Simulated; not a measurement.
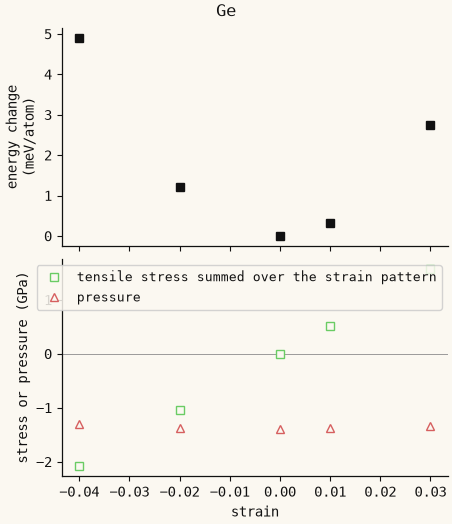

The plot gives the computed energy change, tensile stress summed over the strain pattern and pressure against strain for Ge, space group Imma (No. 74).

The given structure:
```yaml
crystal:
  lattice:
    - [-2.49590, 2.65086, 1.43695]
    - [2.49590, -2.65086, 1.43695]
    - [2.49590, 2.65086, -1.43695]
  atoms:
    - { symbol: Ge, position: [0.18594, 0.93594, 0.25000] }
    - { symbol: Ge, position: [0.81406, 0.06406, 0.75000] }
```

Method: homogeneous strain of a crystal along one Voigt pattern with engineering shear, fractional coordinates fixed, by plane-wave density functional theory with PAW datasets, free energies less that of the undisturbed cell, pressure positive in compression; scalar-relativistic. Level: r2SCAN, no spin polarisation.

wave cutoff 500 eV; k mesh 20×20×20; occupations Gaussian; smearing width 0.15 eV; k shift (0, 0, 0) (mesh steps); start as given; strain pattern (0, 0, 0, 1, 0, 0) (xx yy zz yz xz xy with engineering shear).

The numbers behind the figure:

```csv
strain,energy change (meV/atom),tensile stress summed over the strain pattern (GPa),pressure (GPa)
-0.04,4.89,-2.088,-1.306
-0.02,1.22,-1.048,-1.368
0.00,0.00,0.000,-1.390
0.01,0.31,0.523,-1.384
0.03,2.75,1.572,-1.342
```

Caveats: reference crystal is not relaxed.

Run times: 5 of the runs behind this (r2SCAN single point; inputs of 2 atoms) took 1.7 to 2.7 min of wall time each (median 1.8 min), on one thread of Intel Xeon at 2.5 GHz (Skylake/Cascade Lake) or Intel Xeon at 2.7 GHz. Launch command: `dft run input.yaml --threads 1 --pin off --max-ram 2560MiB --backend cpu --events-out ev --progress --plain --runs-dir out`. The hosts were shared, and the program was a development build.
